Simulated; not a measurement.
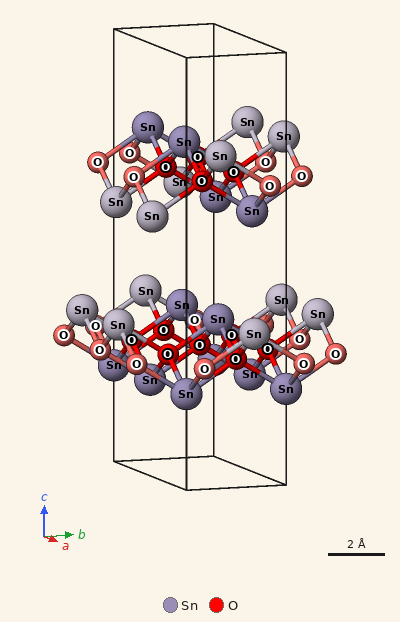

Figure 1. The structure (ball-and-stick view of the 2 × 1 repeat of the cell, with the vacuum cut short, seen slightly off an axis; neighbours outside the cell are drawn fainter). An atom can appear more than once, as a periodic image.

SnO: single-point calculation

System: SnO (slab, 8 atoms in the cell).
Method: DFT PBE+D3(BJ), scalar-relativistic, plane waves, PAW, PAW set soft_1, no spin polarisation.

The structure derives from an entry of the Crystallography Open Database.

**The program's output**
```
Engine: dft, aarch64-unknown-linux-gnu
Pseudopotentials: kind: paw
Pseudopotential: Sn, paw, valence charge 14, recommended cutoff 420 eV (normal), [file]
Pseudopotential: O, paw, valence charge 6, recommended cutoff 420 eV (normal), [file]
Functional definition: PBE
  parameter kappa = 0.804
  parameter beta = 0.06672455060314922
  exchange = pbe_x(kappa = kappa, mu = beta*pi^2/3)
  correlation = pbe_c(beta = beta)
Crystal: 8 atoms, lattice volume = 324.358 Å³
Basis set: ecut = 420 eV, 6355 PW (Γ), exchange–correlation on 54×54×300 points (8 copies of the dense FFT grid, shifted against one another)
Bands: 48, of which v1, the nominal top of the filled ones, is band 40 counted from 1 (39 counted from 0)
Symmetry: 2 space group operations
k-points: 16 of 49 (time reversal used)
Non-local potential: Sn, projectors of the file, l = 0: 2, l = 1: 2, l = 2: 2, l = 3: 1
Non-local potential: O, projectors of the file, l = 0: 2, l = 1: 2, l = 2: 1
PAW form: soft (Blöchl's): semilocal exchange-correlation on the pseudo side does not see the compensation charge
PAW one-centre angular grid: Sn, 590 points (default); XC on 64 Gauss nodes
PAW one-centre angular grid: O, 110 points (default); XC on 64 Gauss nodes
Initial density: superposition of atomic densities (neutral atoms: chi_scale 0, normalization atom)
Initial wavefunctions: pseudopotential atomic-orbital guess
Functional: x = pbe(κ = 0.804, μ = 0.2195149727645171), c = pbe(β = 0.06672455060314922)
SCF iter   1: F=—  HF=-26376.228406 eV  |F-HF|=—  |Δ(HF+E_count)|=         —  Δρ=9.26e-2  dr2=3.30e1  ethr=3.10e-3  p=-0.000 e·Å  D=-1.58e-8 V/Å  ΔV_dip=0.00 eV  dr2_dipole=7.48e-11  V_vac-E_F(+/−)=5.73/5.73 eV  ⟨swp⟩=7.1  Hψ=3012  notcnv=0
efield: sawtooth ramp at fractional position 0.8792 (placed from the atoms, in the widest stretch of the axis that holds none; the zero of the levels goes with the place), width 0.0400; the density the first Hamiltonian is built on has a dipole p = -0.000 e·Å; the dipole correction subtracts the counter field D = -1.58e-8 V/Å, which shifts the + side's vacuum level by +0.00 eV against the − side's; the planar-averaged density in the ramp window peaks in size at 2.0e-6 e/Å³
preconditioner: auto → Resta (q_TF=auto, 2.161 Å⁻¹)  ε∞=2.0  [insulator: Δε(μ)=3.295 eV  Ē_g=18.178 eV  σ=0.050 eV  W_gap=1.00  n_scr=50 (ndim 8)  ℏωp=18.4 eV  f_vac=0.456  D(μ)=0.00/eV (n_scr^D=0)  ε∞_Penn≈2.0  vacuum switching on, ρ_ref=2.4e-2 e/Å³]
SCF iter   2: F=—  HF=-26370.132479 eV  |F-HF|=—  |Δ(HF+E_count)|=    6.10e0  Δρ=6.52e-2  dr2=1.02e1  ethr=3.10e-3  p=-0.000 e·Å  D=-5.32e-6 V/Å  ΔV_dip=0.00 eV  dr2_dipole=3.70e-10  V_vac-E_F(+/−)=3.16/3.16 eV  ⟨swp⟩=5.0  Hψ=2085  notcnv=0  defer=50
SCF iter   3: F=—  HF=-26368.210441 eV  |F-HF|=—  |Δ(HF+E_count)|=    1.92e0  Δρ=1.42e-2  dr2=6.15e-1  ethr=3.10e-3  p=0.000 e·Å  D=1.70e-6 V/Å  ΔV_dip=-0.00 eV  dr2_dipole=6.26e-10  V_vac-E_F(+/−)=4.14/4.14 eV  ⟨swp⟩=3.0  Hψ=1363  notcnv=0  defer=53
SCF iter   4: F=—  HF=-26368.158311 eV  |F-HF|=—  |Δ(HF+E_count)|=   5.21e-2  Δρ=5.69e-3  dr2=1.80e-1  ethr=7.68e-4  p=0.000 e·Å  D=3.47e-5 V/Å  ΔV_dip=-0.00 eV  dr2_dipole=1.78e-8  V_vac-E_F(+/−)=3.54/3.54 eV  ⟨swp⟩=3.1  Hψ=1176  notcnv=0  defer=51
SCF iter   5: F=—  HF=-26368.126998 eV  |F-HF|=—  |Δ(HF+E_count)|=   3.13e-2  Δρ=1.95e-3  dr2=2.01e-2  ethr=2.24e-4  p=-0.000 e·Å  D=-6.92e-6 V/Å  ΔV_dip=0.00 eV  dr2_dipole=2.44e-9  V_vac-E_F(+/−)=3.81/3.81 eV  ⟨swp⟩=2.8  Hψ=1017  notcnv=0  defer=51
SCF iter   6: F=—  HF=-26368.123373 eV  |F-HF|=—  |Δ(HF+E_count)|=   3.63e-3  Δρ=3.83e-4  dr2=1.99e-3  ethr=2.51e-5  p=0.000 e·Å  D=1.55e-5 V/Å  ΔV_dip=-0.00 eV  dr2_dipole=4.86e-9  V_vac-E_F(+/−)=3.81/3.81 eV  ⟨swp⟩=2.3  Hψ=1039  notcnv=0  defer=51
SCF iter   7: F=—  HF=-26368.123311 eV  |F-HF|=—  |Δ(HF+E_count)|=   6.20e-5  Δρ=3.47e-4  dr2=6.20e-4  ethr=2.49e-6  p=-0.000 e·Å  D=-2.62e-6 V/Å  ΔV_dip=0.00 eV  dr2_dipole=2.72e-10  V_vac-E_F(+/−)=3.87/3.87 eV  ⟨swp⟩=3.2  Hψ=1443  notcnv=0  defer=51
SCF iter   8: F=—  HF=-26368.123182 eV  |F-HF|=—  |Δ(HF+E_count)|=   1.29e-4  Δρ=5.22e-5  dr2=1.19e-5  ethr=7.75e-7  p=0.000 e·Å  D=5.30e-6 V/Å  ΔV_dip=-0.00 eV  dr2_dipole=7.56e-10  V_vac-E_F(+/−)=3.85/3.85 eV  ⟨swp⟩=2.1  Hψ=992  notcnv=0  defer=51
SCF iter   9: F=—  HF=-26368.123041 eV  |F-HF|=—  |Δ(HF+E_count)|=   1.41e-4  Δρ=1.92e-5  dr2=1.64e-6  ethr=1.48e-8  p=-0.000 e·Å  D=-8.18e-6 V/Å  ΔV_dip=0.00 eV  dr2_dipole=2.29e-9  V_vac-E_F(+/−)=3.85/3.85 eV  ⟨swp⟩=2.4  Hψ=1244  notcnv=0  defer=51
SCF iter  10: F=—  HF=-26368.123041 eV  |F-HF|=—  |Δ(HF+E_count)|=   1.73e-7  Δρ=7.47e-6  dr2=2.05e-7  ethr=2.05e-9  p=0.000 e·Å  D=1.07e-5 V/Å  ΔV_dip=-0.00 eV  dr2_dipole=4.15e-9  V_vac-E_F(+/−)=3.85/3.85 eV  ⟨swp⟩=2.0  Hψ=1032  notcnv=0  defer=51
SCF iter  11: F=-26368.123040 eV  HF=-26368.123040 eV  |F-HF|=7.65e-9  |Δ(HF+E_count)|=   3.28e-8  Δρ=2.10e-6  dr2=1.24e-8  ethr=1.25e-10  p=-0.000 e·Å  D=-3.14e-6 V/Å  ΔV_dip=0.00 eV  dr2_dipole=3.32e-10  V_vac-E_F(+/−)=3.85/3.85 eV  ⟨swp⟩=21.1  Hψ=7098  notcnv=0
SCF 1 converged in 11 iterations: F = -26368.123040 eV  dr2 = 1.24e-8
  greatest PAW one-centre occupation: 0.993 electrons in one spin orbital (limit 2), on the Sn atom at site 4 (counted from 0), in its partial waves of l = 2
```

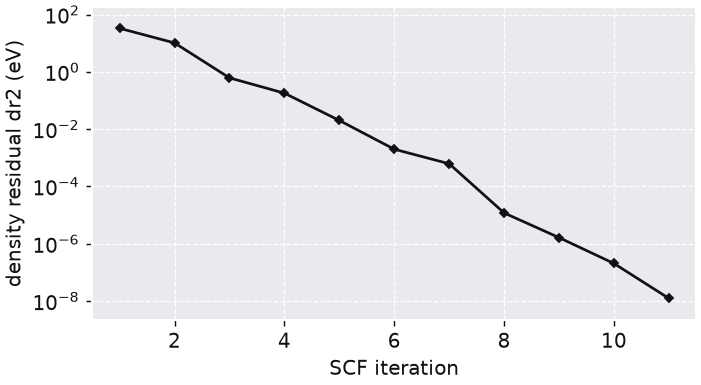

Figure 2. Convergence of the self-consistent field: density residual dr2 against the SCF iteration. The residual falls at every step.

```
WARN: The output density's exchange-correlation potential varies sharply where the density is thin. Do not read a vacuum level from v_tot or v_xc, or from such a field of the output density. On a cell that repeats whose density bears no net charge and no dipole along the vacuum's axis use v_es (v_loc + v_h of the components); under efield.dipole_correction with no amplitude use v_es + v_field, which holds any external_charges[].barrier, or the levels of the report's work_function block, which leave it out; under a non-zero efield.amplitude the vacuum is tilted and has no level; on a cell that repeats and bears such a dipole with no correction it is tilted too, and efield.dipole_correction with no amplitude gives each side of its ramp a level where efield: is served; in a cell that repeats whose density bears a net charge (total_charge, or a fill off its count) it is curved and has none; of a slab under crystal.periodic whose density bears no net charge use v_es, which has a level on each side, short of where the two are joined; of another it falls or rises all the way out and has none; of a slab beside external_charges read slab_vacuum_level instead, which it has where they leave it neutral. The grid or the basis barely resolves most such structure, and the values can differ between equally converged runs; as a rule a tighter scf.convergence.dr2_threshold does not remove it. Where the density itself ripples (under the LDA too) a higher basis.ecutwfc lessens it. The files hold the spikes' plane waves up to the density's cutoff. Files: v_tot_of_output_density and the like, and their columns of v_z.tsv (output.write_potential); v_xc_of_output_density and the like, and their columns of v_comp_z.tsv (output.write_potential_components). Measured: with its Gaussian average of σ = 0.25 Å subtracted twice, the exchange-correlation potential is over 0.1 eV at 236 of the grid points where the equally averaged density (valence and model cores) is under 1e-3 e/Å³, and 0.504 eV at the most among them, at an averaged density of 1.1e-7 e/Å³. The input density's (outcome.potential() and, of a run that writes arrays, v_tot and v_xc) is over 0.1 eV, so measured, at 210 points of its own thin density, 0.410 eV at the most. See output.write_potential in the manual, Limitations
SCF converged after 11 iterations
Free energy (F): -26368.123040 eV
Harris-Foulkes:  -26368.123040 eV  (|F-HF|=7.65e-9)
Internal energy: -26368.123040 eV  (E = F + TS)
E sigma→0 (E₀):  -26368.123040 eV
Fermi energy:    2.306659 eV
Dipole field:    D = 0.000016 V/Å  (p = 0.000029 e·Å, saw-weighted, corrected)
Work function:   Φ+ = 3.8534 eV   Φ− = 3.8538 eV
Levels:          The Fermi level and band energies are counted from a zero that moves with the ramp; work functions are not
--- Per-component energies (eV) ---
  E_band       = -990.530215
  E_kinetic    = 1341.868041
  E_local      = -41633.646322  (includes V_loc(G=0)·N_el)
  E_nonlocal   = 790.016351
  E_hartree    = 20328.947572
  E_xc         = -788.125685
  E_vxc        = -683.461826  (∫ρ·V_xc dr)
  E_paw        = -18126.177561  (= ΣΔE_a)
  E_vpaw       = -1463.203482  (= ΣTr[D̂ρ^β])
  E_aug_tail   = 0.004192  (compensation charges beyond the density's cutoff)
  E_efield     = 0.000000  (sawtooth field / dipole correction)
  E_vefield    = 0.000000  (∫n·V_field dr)
  E_ewald      = 11720.244191
  E_disp       = -1.253821  (pairwise vdW)
  E_smearing   = -0.000000  (= −TS)
  E_closure    = -0.000000  (closes the sum)
  Σ components = -26368.123040   (vs F -26368.123040, Δ=0.00e0)
--- Forces (eV/Å), atoms counted from 1 ---
  atom   1  Sn    -0.00554074    -0.00554162     0.01797879
  atom   2  O     -0.02883085     0.01085047     0.00657790
  atom   3  O      0.01085508    -0.02882911     0.00657790
  atom   4  Sn    -0.03031165    -0.03031649     0.00697154
  atom   5  Sn     0.03033381     0.03033866    -0.00690324
  atom   6  O     -0.01087507     0.02880659    -0.00661142
  atom   7  O      0.02880832    -0.01087047    -0.00661142
  atom   8  Sn     0.00556143     0.00556231    -0.01798099
  max |Σ_I F_I| component: 9.43e-7 eV/Å
--- Band table (eV; the first three rows and the last of 16) ---
  k-point 0: bands = ["-19.8176", "-19.8176", "-19.4585", "-19.4584", "-19.4155", "-19.4155", "-19.4152", "-19.4151", "-19.4052", "-19.4051", "-19.3729", "-19.3728", "-19.3700", "-19.3681", "-19.3410", "-19.3392", "-19.3339", "-19.3336", "-19.3335", "-19.3333", "-17.8822", "-17.8813", "-15.3831", "-15.3829", "-6.2002", "-6.0820", "-3.8807", "-3.8807", "-3.8804", "-3.8803", "-3.1869", "-2.7615", "-1.3022", "-1.3020", "-0.8943", "-0.8942", "-0.8939", "-0.8938", "0.3875", "1.0379", "3.6086", "3.9441", "3.9482", "4.9761", "5.9164", "6.3528", "6.3632", "6.3677"]
  k-point 1: bands = ["-19.8083", "-19.8082", "-19.4585", "-19.4584", "-19.4180", "-19.4179", "-19.4148", "-19.4146", "-19.4094", "-19.4093", "-19.3998", "-19.3992", "-19.3702", "-19.3701", "-19.3635", "-19.3617", "-19.3342", "-19.3341", "-19.3263", "-19.3247", "-17.7202", "-17.7193", "-15.4786", "-15.4784", "-6.1429", "-6.0375", "-3.8839", "-3.8712", "-3.7538", "-3.7536", "-3.3757", "-3.0902", "-1.5384", "-1.5126", "-1.0711", "-1.0709", "-0.9448", "-0.7802", "0.4429", "1.0624", "4.0865", "4.3458", "4.3601", "5.2323", "5.5561", "5.7527", "6.1721", "6.5458"]
  k-point 2: bands = ["-19.7822", "-19.7821", "-19.5505", "-19.5503", "-19.4238", "-19.4237", "-19.4186", "-19.4185", "-19.4141", "-19.4139", "-19.4113", "-19.4109", "-19.3628", "-19.3628", "-19.3467", "-19.3448", "-19.3369", "-19.3369", "-19.3225", "-19.3207", "-17.3095", "-17.3087", "-15.7656", "-15.7654", "-5.9560", "-5.8788", "-4.0487", "-3.9358", "-3.7267", "-3.6964", "-3.3896", "-3.3894", "-1.9376", "-1.9229", "-1.5454", "-1.5452", "-0.8753", "-0.4828", "0.5044", "1.0141", "4.2078", "4.6719", "4.6985", "4.9955", "5.2959", "5.7635", "6.1422", "6.5709"]
  k-point 15: bands = ["-19.7528", "-19.7525", "-19.7389", "-19.7382", "-19.4253", "-19.4252", "-19.4240", "-19.4239", "-19.3927", "-19.3926", "-19.3913", "-19.3912", "-19.3305", "-19.3294", "-19.3273", "-19.3267", "-19.3153", "-19.3131", "-19.3125", "-19.3114", "-16.3333", "-16.3325", "-16.2031", "-16.2030", "-6.6423", "-6.6327", "-6.5111", "-6.4984", "-3.2624", "-3.2295", "-3.0172", "-3.0170", "-0.5092", "-0.5083", "-0.2759", "-0.2756", "-0.2568", "0.0488", "0.1238", "0.3688", "3.5458", "3.9454", "4.0736", "4.1077", "5.5362", "5.8719", "5.9476", "6.3609"]
```

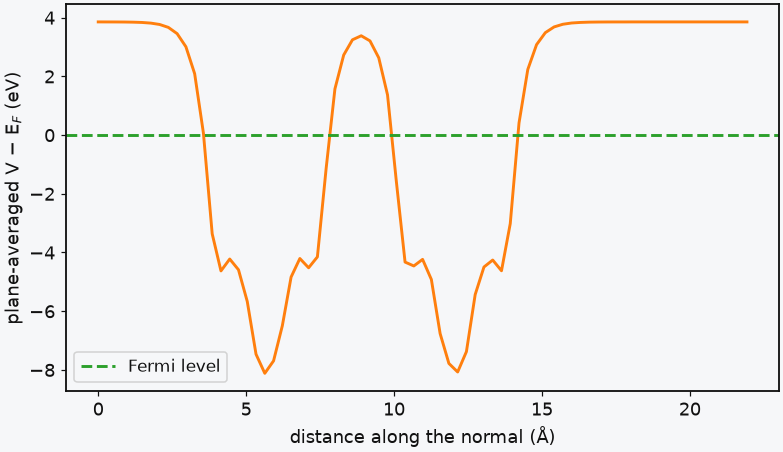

Figure 3. Plane average of the electrostatic potential energy of an electron across the cell, from the Fermi level. The vacuum level lies 3.85 eV above the Fermi level.

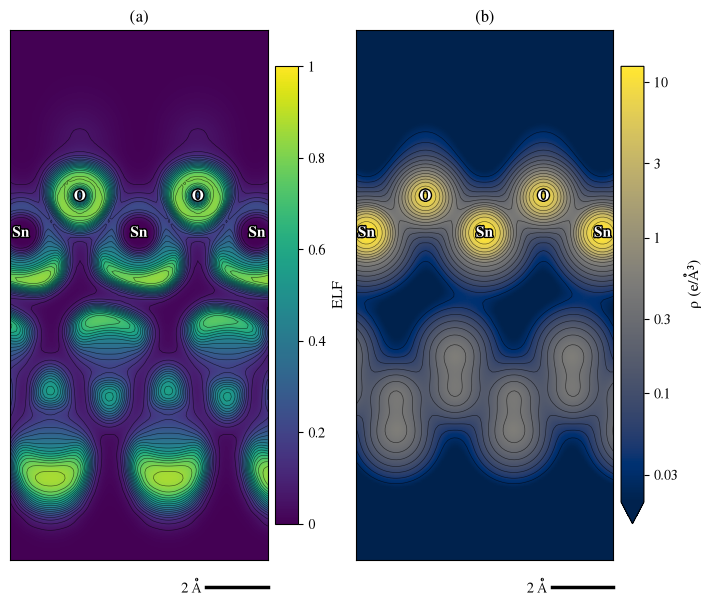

Figure 4. (a) ELF; (b) valence electron density on the (100) plane of the calculation cell, a cut from vacuum to vacuum. Atoms in the plane: Sn and O. Sn–O (2.25 Å): ρ at the midpoint is about 0.44 e/Å³; the ELF is about 0.20 at the midpoint. The density dies away to nearly zero in the vacuum. The plotted fields are those of the smooth pseudo-waves, so they aren't physical inside the PAW spheres.

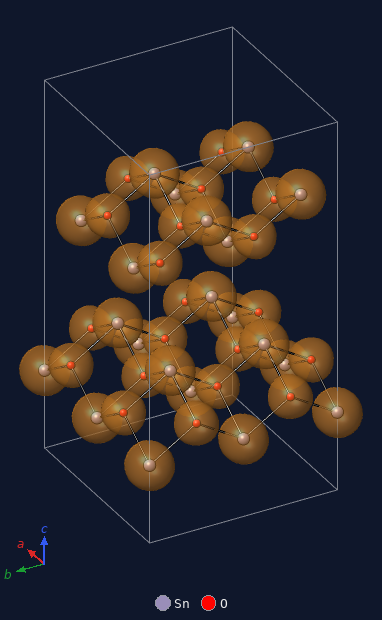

Figure 5. Isosurface of the valence charge density (pseudo) at 0.8 e/Å³ (orange), seen at an oblique angle. Sticks mark near contacts. At this value the density breaks into separate islands; it holds about 70 % of the electrons treated as valence (semicore included). It is pinched off along the Sn–O (2.25 Å) contacts. On the grid the lowest density along these lines, outside the cores, is 0.44 e/Å³ (Sn–O, 2.25 Å).

This output came from the following input.

**Input**
```yaml
crystal:
  lattice:
    - [3.820152616, 0.0002954389, 0.0]
    - [-0.0003145156, 3.8201526145, 0.0]
    - [0.0, 0.0, 22.2260756252]
  atoms:
    - { symbol: Sn, position: [0.9999453016, 0.9999453016, 0.202464892] }
    - { symbol: O, position: [0.9999461184, 0.4999461184, 0.2556240248] }
    - { symbol: O, position: [0.4999461184, 0.9999461184, 0.2556240248] }
    - { symbol: Sn, position: [0.4999453016, 0.4999453016, 0.3087831576] }
    - { symbol: Sn, position: [0.7499453016, 0.7499453016, 0.4896517944] }
    - { symbol: O, position: [0.7499461184, 0.2499461184, 0.5428109272] }
    - { symbol: O, position: [0.2499461184, 0.7499461184, 0.5428109272] }
    - { symbol: Sn, position: [0.2499453016, 0.2499453016, 0.5959700601] }
basis:
  ecutwfc: 420
kpoints:
  mp_grid: { grid: [7, 7, 1] }
hamiltonian:
  xc: pbe
  pseudopotentials: { kind: paw, paw: { folder: soft_1 } }
  dispersion: d3bj
scf:
  occupations: { method: gaussian, width: 0.05 }
output:
  forces: true
  eigenvalues: true
  write_density: true
  write_potential: true
  elf: true
  volumetric_format: npy
efield:
  axis: 3
  dipole_correction: true
  ramp_width: 0.04
```

Launched with:
```bash
dft run input.yaml --threads 2 --pin off --max-ram 6144MiB --backend cpu --events-out ev --progress --plain --runs-dir out
```

**Key numbers**

| quantity | value |
| --- | --- |
| outcome | converged |
| electrons treated | 80 |
| free energy | −26368.1230 eV |
| vacuum level above the Fermi level, top face | 3.85 eV |
| vacuum level above the Fermi level, bottom face | 3.85 eV |
| Fermi energy | 2.307 eV |
| gap on the k-point mesh | 2.48 eV |
| vacuum level above the Fermi level (upper face) | 3.85 eV |
| largest force (length of the vector) | 0.043 eV/Å |
| hardware | 2 threads of Arm Neoverse N1, 98 GiB of memory available, shared host |
| wall time | 33 s (CPU time 65 s) |
| peak memory | 0.57 GiB |

**Notes**

Warnings of the run: the exchange-correlation potential is rough where the density is thin.
